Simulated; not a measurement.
Given this structure:

```
Si W
1.0
     4.57609    0.00000    0.00000
    -2.28804    3.96301    0.00000
     0.00000    0.00000    6.60331
Si W
6 3
Direct
  0.83618 0.67236 0.50000
  0.16382 0.83618 0.83333
  0.67236 0.83618 0.16667
  0.16382 0.32764 0.50000
  0.83618 0.16382 0.83333
  0.32764 0.16382 0.16667
  0.00000 0.50000 0.16667
  0.50000 0.50000 0.83333
  0.50000 0.00000 0.50000
```

Question: Work out the structure from the coordinates.

Answer: It has the composition Si$_{2}$W. The atoms follow space group P6_222 (No. 180); the Bravais lattice is primitive hexagonal. It has 9 atoms to the cell (6 Si, 3 W). The numbers of neighbours within bonding distance are Si 10 and W 10. Some metal-metal contacts may not be counted.

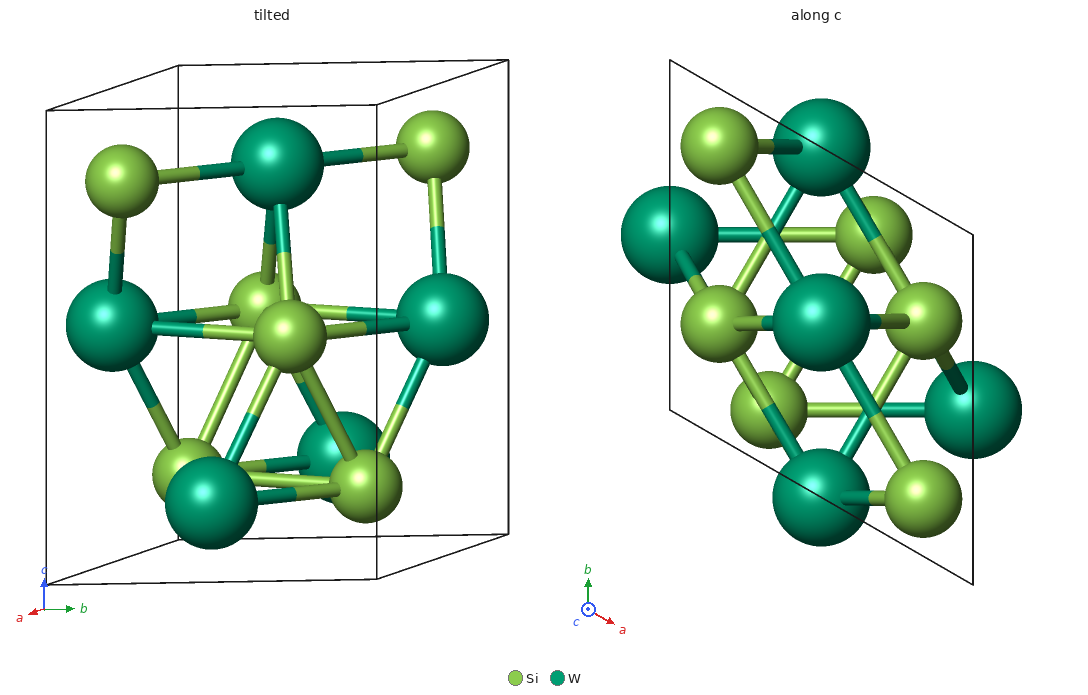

Shown here is a ball-and-stick view of the crystal, taken slightly off an axis and along the c axis. The conventional unit cell is drawn as a box. Colours: silicon green, tungsten teal.

Provenance: a structure listed in the Materials Project. The picture shows the end point of a geometry optimisation with DFT PBEsol, scalar-relativistic, plane waves, PAW.

A run of the PBEsol cell relaxation behind this (9 atoms in its input) took 73 s of wall time on 2 threads of Intel Xeon Platinum 8175M (Skylake/Cascade Lake), with a peak memory of 0.65 GiB. The host was shared, so the time is rough. The program was a development build.
